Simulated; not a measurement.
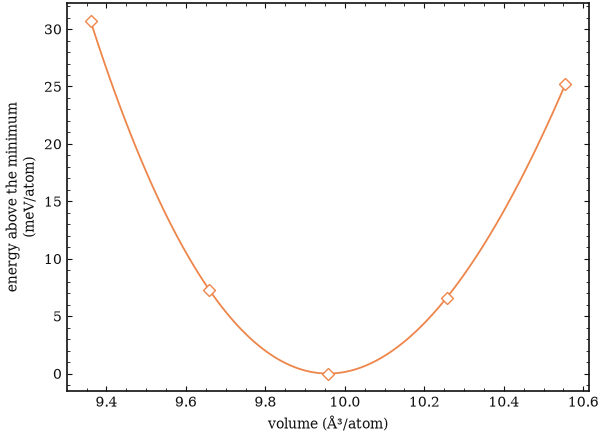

The figure shows the energy above the minimum against volume.

How it was computed, with an electronic-structure code: third-order Birch-Murnaghan fit to density functional energies at scaled volumes of the given relaxed cell, shape and atoms relaxed at each volume (as far as symmetry leaves them free); energies count from the fitted minimum; plane waves with PAW datasets, Γ-centred k mesh. Level: PBE, no spin polarisation.

> For which of these solids was it computed?
A. HfB₂, P6/mmm (No. 191)
B. PbO, P4/nmm (No. 129)
C. CdS, F-43m (No. 216)

A, HfB₂: energy above the minimum from 0.0 meV/atom to 30.7 meV/atom, V0 9.958 Å³/atom, B0 248 GPa. The others give: PbO, energy above the minimum from 0.0 meV/atom to 2.6 meV/atom, V0 23.09 Å³/atom, B0 6.85 GPa; CdS, energy above the minimum from 0.0 meV/atom to 17.6 meV/atom, V0 26.02 Å³/atom, B0 53.4 GPa.

For PbO, limits of the calculation: pressure derivative unusual; weakly bound, no dispersion correction.

Time and hardware: 15 of the runs behind this (inputs of 2 to 4 atoms) took 4.4 s to 2 min of wall time each (median 22 s), on 1 to 2 threads of Arm Neoverse V2 or Intel Xeon at 2.5 GHz (Skylake/Cascade Lake). The hosts were shared, and the program was a development build.
